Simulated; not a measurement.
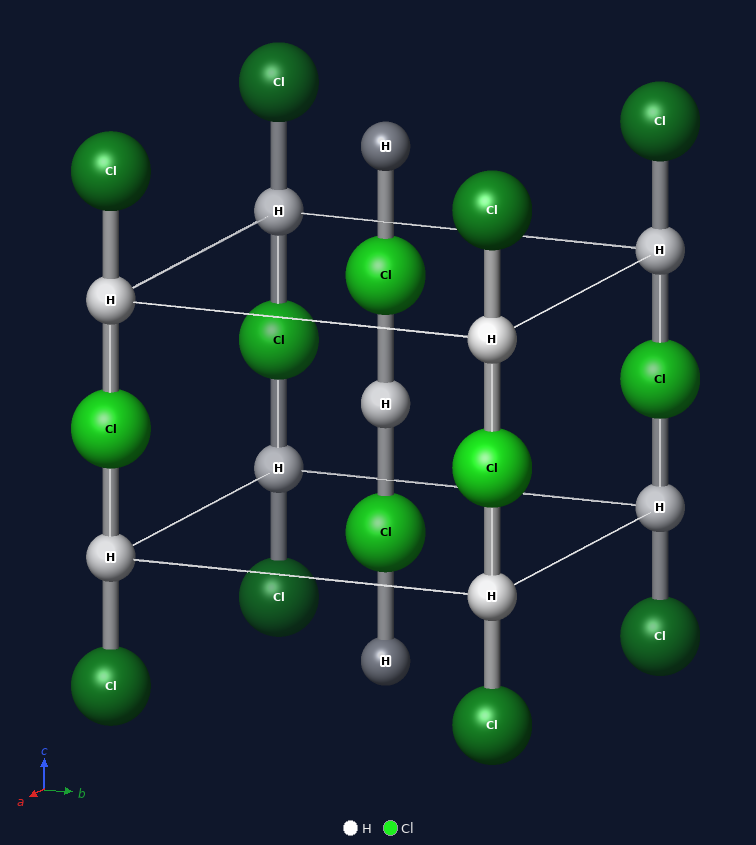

We look at a ball-and-stick model of the crystal slightly off an axis. One conventional unit cell is outlined, and atoms on its boundary appear in each equivalent place. Every bond is drawn to its end, so some atoms lie outside the box, in fainter colours.

HCl, space group I4/mmm (No. 139), a = 5.055 Å, b = 5.055 Å, c = 3.210 Å, α = 90.00°, β = 90.00°, γ = 90.00°. Its origin is a structure based on an entry of the Crystallography Open Database. The cell was then strained or its atoms displaced on purpose. An electronic-structure calculation with the program was run on it.

This one geometry was computed with an electronic-structure code (DFT, plane waves, PAW) at three levels of theory: r2SCAN, HSE06 and PBE.

Question: How does the band gap change with the level of theory?

Answer: PBE: a gap of 2.16 eV, indirect; r2SCAN: a gap of 2.58 eV, indirect; HSE06: a gap of 3.52 eV, indirect.

Question: Collect the results in a table.

Answer:
| level | cutoff (eV) | k-mesh of the run's cell | gap (eV) | pressure (GPa) |
| --- | --- | --- | --- | --- |
| r2SCAN | 500 | 10×10×10 | 2.58 | -3.8 |
| HSE06 | 420 | 6×6×6 | 3.52 | -3.4 |
| PBE | 420 | 10×10×10 | 2.16 | -2.7 |

Gaps are taken on the k-mesh, the band path or extra points of each run.

Wall times with 2 atoms in the input: PBE single point, 2.4 s; r2SCAN single point, 6.4 s; HSE06 single point, 53 s. They ran on 4 threads of Arm Neoverse N1. Launch command: `dft run input.yaml --threads 4 --pin off --max-ram 4608MiB --backend cpu --events-out ev --progress --plain --runs-dir out`. The times give a sense of scale, and aren't a controlled comparison. The hosts were shared, and the program was a development build.
